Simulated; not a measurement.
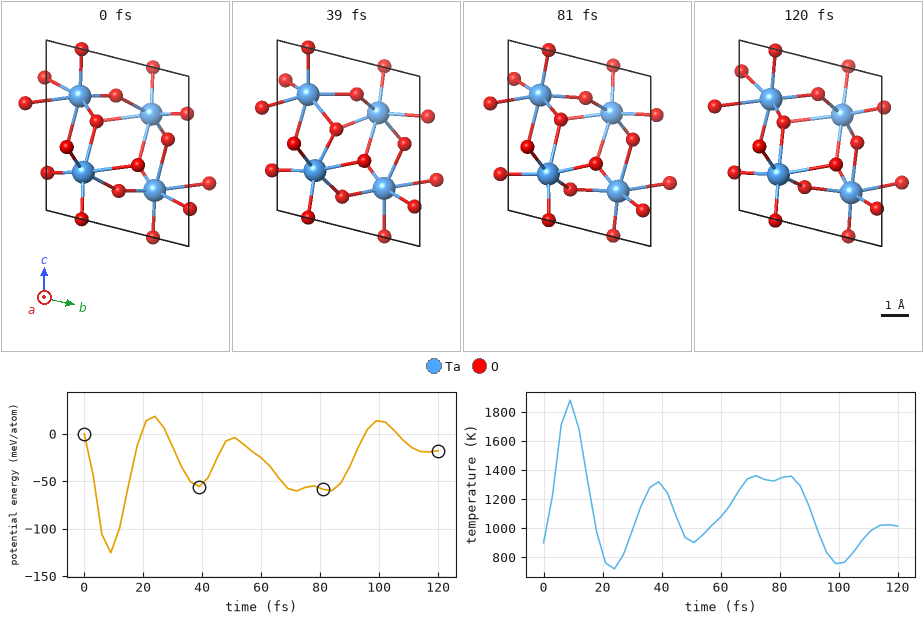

First-principles dynamics of a 14-atom cell of Ta$_{2}$O$_{5}$ (set up in C2/c), 120 fs long. Frames and the history of the run. A ball-and-stick model of the reduced simulation cell, seen along the a axis. Bonds to atoms that aren't drawn are left out. Lengths and directions refer to the drawn axes.

These are results of DFT, PAW plane waves, PBE, not measurements. Set-up: plane-wave cutoff 420 eV; k-point mesh 3 × 3 × 3; Fermi-Dirac smearing 0.1 eV; constant energy (NVE); velocities drawn for 900 K; time step 3 fs.

The input:
```yaml
crystal:
  lattice:
    - [6.39265, 2.42685, 0.0]
    - [6.39265, -2.42685, 0.0]
    - [1.36195, 0.0, -5.35719]
  atoms:
    - { symbol: Ta, position: [0.3865, 0.8925, 0.7377] }
    - { symbol: Ta, position: [0.1075, 0.6135, 0.7623] }
    - { symbol: Ta, position: [0.6135, 0.1075, 0.2623] }
    - { symbol: Ta, position: [0.8925, 0.3865, 0.2377] }
    - { symbol: O, position: [0.102, 0.898, 0.75] }
    - { symbol: O, position: [0.898, 0.102, 0.25] }
    - { symbol: O, position: [0.44, 0.338, 0.01] }
    - { symbol: O, position: [0.662, 0.56, 0.49] }
    - { symbol: O, position: [0.56, 0.662, 0.99] }
    - { symbol: O, position: [0.338, 0.44, 0.51] }
    - { symbol: O, position: [0.73, 0.868, 0.645] }
    - { symbol: O, position: [0.132, 0.27, 0.855] }
    - { symbol: O, position: [0.27, 0.132, 0.355] }
    - { symbol: O, position: [0.868, 0.73, 0.145] }
kpoints:
  mp_grid: { grid: [3, 3, 3] }
magnetization:
  spin_polarized: false
scf:
  occupations: { method: fermi_dirac, width: 0.1 }
hamiltonian:
  pseudopotentials: { kind: paw }
  xc: pbe
basis:
  ecutwfc: 420
md:
  timestep: 3.0
  n_steps: 40
  ensemble: nve
  temperature: 900.0
  initial_velocities: maxwell_boltzmann
  seed: 927480
```

Run as
```bash
dft run input.yaml --threads 2 --pin off --max-ram 2560MiB --backend cpu --events-out ev --progress --plain --runs-dir out
```

> Describe the run.

Over the second half the temperature averages 1102 K (spread ±205 K). The potential energy still changes at the end, so equilibrium isn't shown. The potential energy in the second half lies on average 28.3 meV per atom below the first frame. In the second half of the run the atoms are, in the root-mean-square, this far from where they began (common drift taken out): O 0.27 Å, Ta 0.15 Å. The run lasts only 120 fs, too short to tell vibration from diffusion. The total energy moves between −8 and 0 meV per atom from its start, in jumps that begin near 0 fs. That is too much for reliable dynamics.

Time and hardware: the run behind this (14 atoms in its input) needed 8.9 min (wall time) on 2 threads of Arm Neoverse N1, with a peak memory of 0.72 GiB. The host was shared, and the program was a development build.
